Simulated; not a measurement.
Cell and atoms:

```yaml
crystal:
  lattice:
    - [4.00877, 0.00000, 0.00000]
    - [-2.00439, 3.47170, 0.00000]
    - [0.00000, 0.00000, 25.28758]
  atoms:
    - { symbol: In, position: [0.66667, 0.33333, 0.33214] }
    - { symbol: In, position: [0.66667, 0.33333, 0.22234] }
    - { symbol: Se, position: [0.33333, 0.66667, 0.04932] }
    - { symbol: Se, position: [0.00000, 0.00000, 0.17184] }
    - { symbol: In, position: [0.33333, 0.66667, 0.66547] }
    - { symbol: In, position: [0.33333, 0.66667, 0.55567] }
    - { symbol: Se, position: [0.00000, 0.00000, 0.38265] }
    - { symbol: Se, position: [0.66667, 0.33333, 0.50517] }
    - { symbol: In, position: [0.00000, 0.00000, 0.99881] }
    - { symbol: In, position: [0.00000, 0.00000, 0.88900] }
    - { symbol: Se, position: [0.66667, 0.33333, 0.71598] }
    - { symbol: Se, position: [0.33333, 0.66667, 0.83851] }
```

Question: Work out the structure from the coordinates.

Answer: Chemical formula InSe. It belongs to space group R3m (No. 160) and has a rhombohedral (trigonal R) lattice. It has 12 atoms to the cell (6 In, 6 Se). Each In atom has three Se and one In in a distorted tetrahedral arrangement (2.64 Å to Se, 2.78 Å to In) around it. Se sits among three In in a trigonal pyramidal arrangement at 2.64 Å. The contacts within bonding distance build InSe layers parallel to (001).

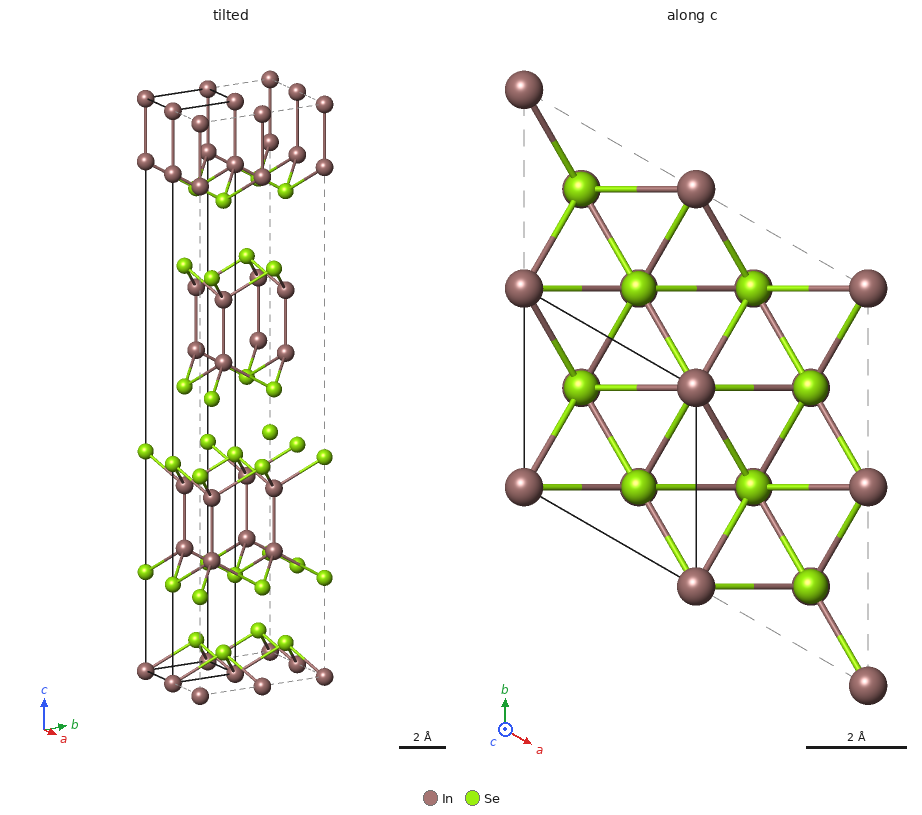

The crystal in a ball-and-stick representation, seen slightly off an axis and along the c axis. The drawing covers 2×2×1 cells, and the solid lines enclose one conventional unit cell.

Starting structure: an entry, possibly a prediction, of the Crystallography Open Database. Earlier steps of the study may have refined or changed the cell and positions. It was run through an electronic-structure code as a DFT input.

A run of the PBEsol single point behind this (12 atoms in its input) took 1.7 min of wall time on one thread of Intel Xeon Platinum 8259CL (Skylake/Cascade Lake), with a peak memory of 1.2 GiB. Command: `dft run input.yaml --threads 1 --pin off --max-ram 2560MiB --backend cpu --events-out ev --progress --plain --runs-dir out`. The host was shared, and the program was a development build.
